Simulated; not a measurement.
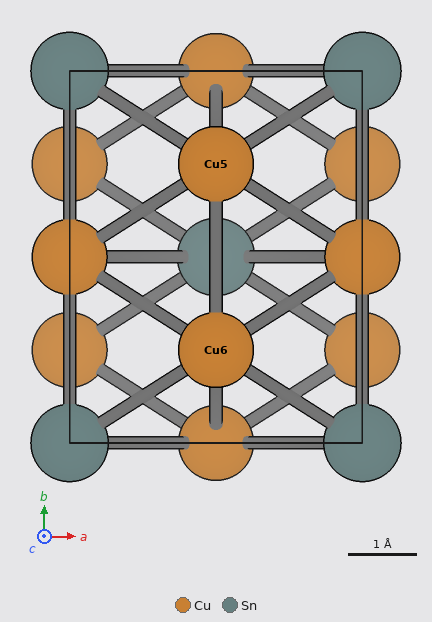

Figure 1. The structure as given in the input (ball-and-stick view of the cell of the calculation, along the c axis; atoms are numbered from 1 in the order of the input). An atom can appear more than once, as a periodic image. Near neighbours in the periodic cell (some may lie outside the picture): Cu has 8 Cu at 2.68 to 2.75 Å and 4 Sn at 2.68 to 2.75 Å; Sn has 12 Cu at 2.68 to 2.75 Å.

**What a change does: single-point calculation on Cu$_{3}$Sn**

System: Cu$_{3}$Sn (Pmmn, 8 atoms in the cell).
Method of run 1: DFT PBE, scalar-relativistic, plane waves, PAW, no spin polarisation.

The structure derives from an entry of the Crystallography Open Database. Text and figures count atoms from 1; the logs count them from 0 in places.

Input file, run 1:
```yaml
crystal:
  lattice:
    - [4.32, 0.0, 0.0]
    - [0.0, 5.49, 0.0]
    - [0.0, 0.0, 4.74]
  atoms:
    - { symbol: Cu, position: [0.5, 0.0, 0.333] }
    - { symbol: Cu, position: [0.0, 0.5, 0.667] }
    - { symbol: Cu, position: [0.0, 0.25, 0.167] }
    - { symbol: Cu, position: [0.0, 0.75, 0.167] }
    - { symbol: Cu, position: [0.5, 0.75, 0.833] }
    - { symbol: Cu, position: [0.5, 0.25, 0.833] }
    - { symbol: Sn, position: [0.0, 0.0, 0.667] }
    - { symbol: Sn, position: [0.5, 0.5, 0.333] }
basis:
  ecutwfc: 420
kpoints:
  mp_grid: { grid: [8, 8, 8] }
hamiltonian:
  xc: pbe
scf:
  occupations: { method: gaussian, width: 0.1 }
output:
  forces: true
  stress: true
  eigenvalues: true
  populations: true
```

Command:
```bash
dft run input.yaml --threads 2 --pin off --max-ram 5120MiB --backend cpu --events-out ev --progress --plain --runs-dir out
```

Hardware: 2 threads of Intel Xeon @ 2.50GHz (Skylake/Cascade Lake), 189 GiB of memory available, shared host.

Output, shortened to warnings, some set-up lines, iterations and results (run 1):
```
Basis set: ecut = 420 eV, 2199 PW (Γ), exchange–correlation on 60×80×64 points (8 copies of the dense FFT grid, shifted against one another)
Symmetry: 8 space group operations
k-points: 125 of 512
Initial density: superposition of atomic densities (neutral atoms: chi_scale 0, normalization atom), corrected by the library's trained network
[...]
SCF iter   1: F=—  HF=-51799.218535 eV  |F-HF|=—  |Δ(HF+E_count)|=         —  Δρ=1.94e-3  dr2=2.73e-3  ethr=1.77e-3  ⟨swp⟩=5.3  Hψ=38195  notcnv=0  defer=355
SCF iter   2: F=—  HF=-51799.219388 eV  |F-HF|=—  |Δ(HF+E_count)|=   8.52e-4  Δρ=1.06e-3  dr2=7.66e-4  ethr=1.92e-6  ⟨swp⟩=2.2  Hψ=20956  notcnv=0  defer=421
SCF iter   3: F=—  HF=-51799.219604 eV  |F-HF|=—  |Δ(HF+E_count)|=   2.16e-4  Δρ=6.09e-4  dr2=3.63e-4  ethr=5.39e-7  ⟨swp⟩=2.0  Hψ=14327  notcnv=0  defer=421
SCF iter   4: F=—  HF=-51799.219549 eV  |F-HF|=—  |Δ(HF+E_count)|=   5.45e-5  Δρ=1.13e-4  dr2=1.77e-5  ethr=2.55e-7  ⟨swp⟩=2.0  Hψ=13702  notcnv=0  defer=421
SCF iter   5: F=—  HF=-51799.219579 eV  |F-HF|=—  |Δ(HF+E_count)|=   2.94e-5  Δρ=5.75e-5  dr2=3.07e-6  ethr=1.25e-8  ⟨swp⟩=2.1  Hψ=14173  notcnv=0  defer=421
SCF iter   6: F=—  HF=-51799.219578 eV  |F-HF|=—  |Δ(HF+E_count)|=   6.17e-7  Δρ=3.49e-5  dr2=7.68e-7  ethr=2.16e-9  ⟨swp⟩=2.0  Hψ=15583  notcnv=0  defer=421
SCF iter   7: F=—  HF=-51799.219578 eV  |F-HF|=—  |Δ(HF+E_count)|=   5.62e-8  Δρ=9.08e-6  dr2=8.03e-8  ethr=7.04e-11  ⟨swp⟩=8.3  Hψ=56452  notcnv=0
SCF iter   8: F=-51799.219578 eV  HF=-51799.219578 eV  |F-HF|=4.15e-8  |Δ(HF+E_count)|=   9.95e-9  Δρ=6.62e-6  dr2=3.78e-8  ethr=5.65e-11  ⟨swp⟩=4.0  Hψ=32761  notcnv=0
SCF 1 converged in 8 iterations: F = -51799.219578 eV  dr2 = 3.78e-8
SCF converged after 8 iterations
Free energy (F): -51799.219578 eV
Harris-Foulkes:  -51799.219578 eV  (|F-HF|=4.15e-8)
Internal energy: -51799.206968 eV  (E = F + TS)
E sigma→0 (E₀):  -51799.213273 eV
Entropy (-TS):   -0.012610 eV (-1.576 meV/atom)
Fermi energy:    16.453424 eV
--- Per-component energies (eV) ---
  E_band       = -2255.566410
  E_kinetic    = 2179.688333
  E_local      = -27262.018730  (includes V_loc(G=0)·N_el)
  E_nonlocal   = 2292.263144
  E_hartree    = 12440.235906
  E_xc         = -1301.606075
  E_vxc        = -885.349607  (∫ρ·V_xc dr)
  E_paw        = -18272.040140  (= ΣΔE_a)
  E_vpaw       = -3460.641819  (= ΣTr[D̂ρ^β])
  E_aug_tail   = 0.001747  (compensation charges beyond the density's cutoff)
  E_ewald      = -21875.731153
  E_smearing   = -0.012610  (= −TS)
  E_closure    = -0.000000  (closes the sum)
  Σ components = -51799.219578   (vs F -51799.219578, Δ=0.00e0)
--- Forces (eV/Å), atoms counted from 1 ---
  atom   1  Cu     0.00000000     0.00000000    -0.53591460
  atom   2  Cu     0.00000000     0.00000000     0.53591460
  atom   3  Cu     0.00000000    -0.06173404    -0.32895324
  atom   4  Cu     0.00000000     0.06173404    -0.32895324
  atom   5  Cu     0.00000000    -0.06173404     0.32895324
  atom   6  Cu     0.00000000     0.06173404     0.32895324
  atom   7  Sn     0.00000000     0.00000000     0.23514558
  atom   8  Sn     0.00000000     0.00000000    -0.23514558
  max |Σ_I F_I| component: 5.55e-17 eV/Å
--- Stress (GPa, compression-positive) ---
        5.373411       0.000000       0.000000
        0.000000       4.368511       0.000000
        0.000000       0.000000       3.908619
  P = ⅓ Tr σ = 4.5502 GPa (45.502 kbar)
--- Löwdin populations: 8 sites ---
  site symbol       q [e]
     0     Cu     18.5613
     1     Cu     18.5613
     2     Cu     18.5321
     3     Cu     18.5321
     4     Cu     18.5321
     5     Cu     18.5321
     6     Sn     14.9016
     7     Sn     14.9016
  spilling = 0.006662 (of n_electrons = 142.000000)
```

Run 2 used a changed input.

The two runs side by side:

```tsv
quantity	run 1	run 2
outcome	converged	converged
free energy per atom (eV)	−6474.9024	−6474.9059
energy per atom, smearing taken to zero (eV)	−6474.9017	−6474.9056
gap on the mesh (eV)	0.00	0.00
pressure (GPa)	4.55	4.28
largest force (eV/Å)	0.536	0.552
SCF iterations	8	7
irreducible k-points	125	27
plane waves at Γ	2199	2199
wall time (shared host)	88 s	14 s
```

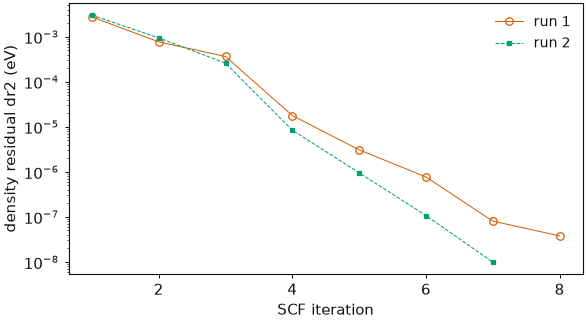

Figure 2. Convergence of the two runs: density residual dr2 against the SCF iteration. Run 1 takes 8 iterations in all, and run 2 takes 7.

What was changed in the input?

The change (lines with − go, lines with + come):
```diff
-  mp_grid: { grid: [8, 8, 8] }
+  mp_grid: { grid: [4, 4, 4] }
-  populations: true
```

The free energy of run 2 is 3.4 meV per atom lower, which measures how much it depends on this numerical setting. The pressure goes from 4.55 to 4.28 GPa. The SCF takes 7 iterations against 8. The irreducible k-points go from 125 to 27. On the same kind of shared host run 2 took about 0.16 times as long.

Output, shortened to warnings, some set-up lines, iterations and results (run 2):
```
Basis set: ecut = 420 eV, 2199 PW (Γ), exchange–correlation on 60×80×64 points (8 copies of the dense FFT grid, shifted against one another)
Symmetry: 8 space group operations
k-points: 27 of 64
Initial density: superposition of atomic densities (neutral atoms: chi_scale 0, normalization atom), corrected by the library's trained network
[...]
SCF iter   1: F=—  HF=-51799.246215 eV  |F-HF|=—  |Δ(HF+E_count)|=         —  Δρ=2.08e-3  dr2=3.00e-3  ethr=1.77e-3  ⟨swp⟩=5.3  Hψ=8270  notcnv=0  defer=68
SCF iter   2: F=—  HF=-51799.246773 eV  |F-HF|=—  |Δ(HF+E_count)|=   5.58e-4  Δρ=1.17e-3  dr2=9.39e-4  ethr=2.11e-6  ⟨swp⟩=2.3  Hψ=4392  notcnv=0  defer=80
SCF iter   3: F=—  HF=-51799.246874 eV  |F-HF|=—  |Δ(HF+E_count)|=   1.01e-4  Δρ=5.58e-4  dr2=2.58e-4  ethr=6.61e-7  ⟨swp⟩=2.0  Hψ=3099  notcnv=0  defer=26
SCF iter   4: F=—  HF=-51799.246830 eV  |F-HF|=—  |Δ(HF+E_count)|=   4.39e-5  Δρ=9.91e-5  dr2=8.36e-6  ethr=1.81e-7  ⟨swp⟩=2.0  Hψ=2973  notcnv=0  defer=26
SCF iter   5: F=—  HF=-51799.246841 eV  |F-HF|=—  |Δ(HF+E_count)|=   1.14e-5  Δρ=2.90e-5  dr2=9.50e-7  ethr=5.89e-9  ⟨swp⟩=2.1  Hψ=3301  notcnv=0  defer=26
SCF iter   6: F=—  HF=-51799.246841 eV  |F-HF|=—  |Δ(HF+E_count)|=   2.16e-7  Δρ=1.38e-5  dr2=1.07e-7  ethr=6.69e-10  ⟨swp⟩=2.0  Hψ=3362  notcnv=0  defer=26
SCF iter   7: F=-51799.246841 eV  HF=-51799.246841 eV  |F-HF|=1.18e-8  |Δ(HF+E_count)|=   2.60e-8  Δρ=3.22e-6  dr2=9.87e-9  ethr=7.04e-11  ⟨swp⟩=8.0  Hψ=9248  notcnv=0
SCF 1 converged in 7 iterations: F = -51799.246841 eV  dr2 = 9.87e-9
SCF converged after 7 iterations
Free energy (F): -51799.246841 eV
Harris-Foulkes:  -51799.246841 eV  (|F-HF|=1.18e-8)
Internal energy: -51799.243007 eV  (E = F + TS)
E sigma→0 (E₀):  -51799.244924 eV
Entropy (-TS):   -0.003834 eV (-0.479 meV/atom)
Fermi energy:    16.347843 eV
--- Per-component energies (eV) ---
  E_band       = -2256.454057
  E_kinetic    = 2179.513786
  E_local      = -27260.795236  (includes V_loc(G=0)·N_el)
  E_nonlocal   = 2291.932064
  E_hartree    = 12439.295521
  E_xc         = -1301.526462
  E_vxc        = -885.267143  (∫ρ·V_xc dr)
  E_paw        = -18271.933275  (= ΣΔE_a)
  E_vpaw       = -3460.429444  (= ΣTr[D̂ρ^β])
  E_aug_tail   = 0.001747  (compensation charges beyond the density's cutoff)
  E_ewald      = -21875.731153
  E_smearing   = -0.003834  (= −TS)
  E_closure    = 0.000000  (closes the sum)
  Σ components = -51799.246841   (vs F -51799.246841, Δ=0.00e0)
--- Forces (eV/Å), atoms counted from 1 ---
  atom   1  Cu     0.00000000     0.00000000    -0.55220021
  atom   2  Cu     0.00000000     0.00000000     0.55220021
  atom   3  Cu    -0.00000000    -0.09240090    -0.32650766
  atom   4  Cu     0.00000000     0.09240090    -0.32650766
  atom   5  Cu    -0.00000000    -0.09240090     0.32650766
  atom   6  Cu     0.00000000     0.09240090     0.32650766
  atom   7  Sn     0.00000000     0.00000000     0.21956422
  atom   8  Sn     0.00000000     0.00000000    -0.21956422
  max |Σ_I F_I| component: 2.78e-17 eV/Å
--- Stress (GPa, compression-positive) ---
        3.457307       0.000000       0.000000
        0.000000       5.778386       0.000000
        0.000000       0.000000       3.598564
  P = ⅓ Tr σ = 4.2781 GPa (42.781 kbar)
```
